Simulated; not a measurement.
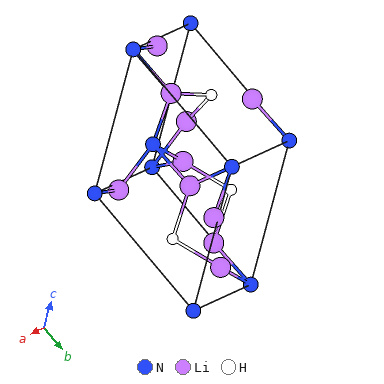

System: Li₄HN, space group I4_1/a (No. 88). The picture shows the cell.

Input file:
```
crystal:
  lattice:
    - [-2.43825, 2.43825, 4.93845]
    - [2.43825, -2.43825, 4.93845]
    - [2.43825, 2.43825, -4.93845]
  atoms:
    - { symbol: "N", position: [0.0, 0.0, 0.0] }
    - { symbol: "N", position: [0.75, 0.25, 0.5] }
    - { symbol: Li, position: [0.7871, 0.2987, 0.8996] }
    - { symbol: Li, position: [0.6375, 0.0371, 0.9884] }
    - { symbol: Li, position: [0.3991, 0.8875, 0.1004] }
    - { symbol: Li, position: [0.0487, 0.6491, 0.0116] }
    - { symbol: Li, position: [0.9629, 0.9513, 0.6004] }
    - { symbol: Li, position: [0.1125, 0.2129, 0.5116] }
    - { symbol: Li, position: [0.3509, 0.3625, 0.3996] }
    - { symbol: Li, position: [0.7013, 0.6009, 0.4884] }
    - { symbol: H, position: [0.5, 0.5, 0.0] }
    - { symbol: H, position: [0.25, 0.75, 0.5] }
hamiltonian:
  xc: blyp
  pseudopotentials: { kind: paw }
  dispersion: d4
kpoints:
  mp_grid: { grid: [8, 8, 8] }
scf:
  occupations: { method: fixed }
output:
  eigenvalues: true
dielectric:
  method: response
```

Run as:
```bash
dft run input.yaml --threads 4 --pin off --max-ram 10240MiB --backend cpu --events-out ev --progress --plain --runs-dir out
```

How it was computed, with an electronic-structure code: Born effective charges by linear response at the zone centre, in units of the proton charge, Cartesian axes of the given cell; plane-wave DFT, no spin polarisation. Level: BLYP with D4.

k mesh 8×8×8; occupations fixed; potentials built-in PAW; wave cutoff 420 eV; density cutoff 1680 eV; program settings xc grid level 2, xc grid task field_response.

Predict the mean Born effective charge of each atom. The cases: N 1; N 2; Li 1; Li 2; Li 3; Li 4; Li 5; Li 6; Li 7; Li 8; H 1; H 2.

N 1 and N 2 share the largest size, 2.39 e, and the charges add up to 0.00 e. The diagonal components of each atom differ by at most 0.09 e.

```
atom  mean Born effective charge (e)  Born charge xx (e)  Born charge zz (e)
 N 1                           -2.39              -2.388              -2.394
 N 2                           -2.39              -2.388              -2.394
Li 1                            0.85               0.838               0.837
Li 2                            0.85               0.878               0.837
Li 3                            0.85               0.838               0.837
Li 4                            0.85               0.878               0.837
Li 5                            0.85               0.838               0.837
Li 6                            0.85               0.878               0.837
Li 7                            0.85               0.838               0.837
Li 8                            0.85               0.878               0.837
 H 1                           -1.02              -1.045              -0.956
 H 2                           -1.02              -1.045              -0.956
```

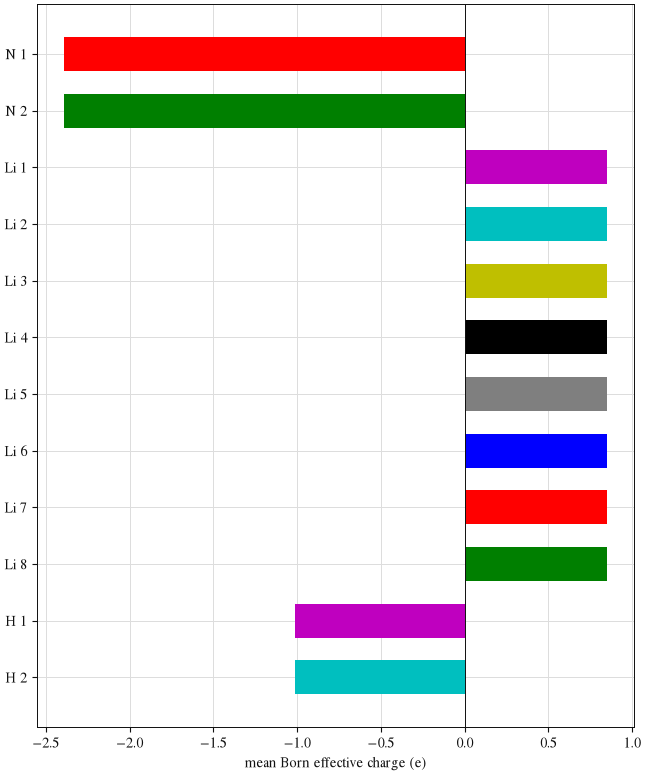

Caveats: the functional was run on potentials made for another functional.

The run behind this (12 atoms in its input) took 2.2 min of wall time on 4 threads of Arm Neoverse V2, with a peak memory of 3.5 GiB. The host was shared, and the program was a development build.
